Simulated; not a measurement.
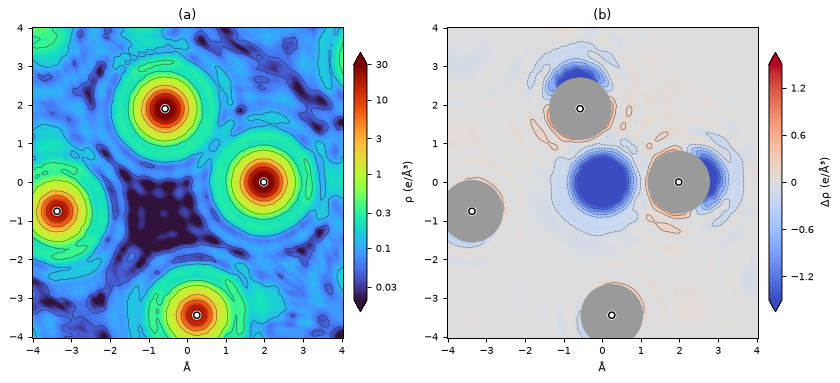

A point defect in Ge, in a 48-site supercell (relaxed): (a) valence pseudo-density and (b) its difference from the perfect crystal, on a plane through the defect site (centre) and two of its neighbours; periodic copies of the defect may show near the edges. Circles mark nuclei; grey discs cover the cores in (b).

Host space group P4_32_12; k mesh 2×2×2, Gaussian smearing of 0.05 eV; spin-polarised. The defect started at one place with small seeded moments; other sites and spin states weren't tried.

Method: DFT PBE, scalar-relativistic, plane waves, PAW.

> Which defect is it: a germanium vacancy, interstitial Li or interstitial H?

A germanium vacancy: the site holds no atom, and the density that its bonds or shells gave is missing. Counted by group (filled d shells left out), the cell holds 4 valence electrons fewer than the perfect one, and no moment.

Run times: 4.2 min (neutral defect) and 21 s (perfect supercell), on 8 threads of Arm Neoverse V2 (shared host).
